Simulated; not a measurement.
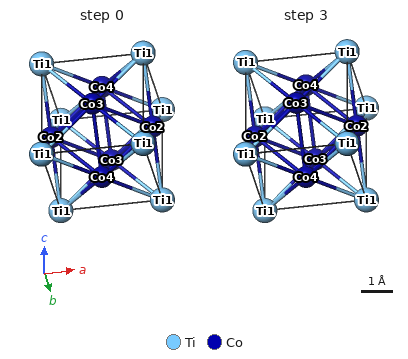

The structure of a crystal of TiCo3 (set up in P4/mmm) before (left) and after (right) a relaxation, at one scale.

Style: ball-and-stick. Shown: the cell of the calculation, from a free direction.

Case: biaxial strain in the a-b plane of -3.0 %; c and atoms relaxed.

Computed with DFT PBEsol, scalar-relativistic, plane waves, PAW.

Input file:
```yaml
crystal:
  lattice:
    - [3.4223996564, 0.0, 0.0]
    - [0.0, 3.4223996564, 0.0]
    - [0.0, 0.0, 3.5917555157]
  atoms:
    - { symbol: Ti, position: [0.0, 0.0, 0.0] }
    - { symbol: Co, position: [0.0, 0.5, 0.5], spin: 0.3 }
    - { symbol: Co, position: [0.5, 0.0, 0.5], spin: 0.3 }
    - { symbol: Co, position: [0.5, 0.5, 0.0], spin: 0.3 }
basis:
  ecutwfc: 420
kpoints:
  mp_grid: { grid: [14, 14, 14] }
hamiltonian:
  xc: pbesol
scf:
  occupations: { method: gaussian, width: 0.1 }
output:
  forces: true
  stress: true
  eigenvalues: true
  populations: true
  write_density: true
  write_potential: true
  elf: true
  volumetric_format: npy
magnetization:
  spin_polarized: true
relax:
  adjacent_minimum: "off"
  f_tol: 0.008
  max_steps: 40
  cell: { stress_tol: 0.015, fix: [a, b, gamma] }
```

Command:
```bash
dft run input.yaml --threads 1 --pin off --max-ram 2560MiB --backend cpu --events-out ev --progress --plain --runs-dir out
```

Question: Summarise the run.

Answer: The run was cut off at its time limit before it had confirmed the relaxation, so the last structure need not be the relaxed one. Over 3 geometry steps the energy falls by 12.1 meV per cell of the calculation. All forces vanish by symmetry, so only the cell relaxes. The pressure goes from 11.34 to 7.06 GPa. The atoms keep their places relative to the cell (all moves are under 0.005 Å). The volume changes by +1.6 %, with a = b unchanged at 3.422 Å, c 3.592 → 3.651 Å (+1.6 %). Near-neighbour distances that change, for instance: Ti1–Co2 2.481 → 2.502 Å, Co2–Co4 2.481 → 2.502 Å. The space group stays P4/mmm (No. 123). The run took 4.8 min on 1 thread of Intel(R) Xeon(R) 6975P-C (Granite Rapids), with other jobs on the host, peak memory 1.2 GiB.
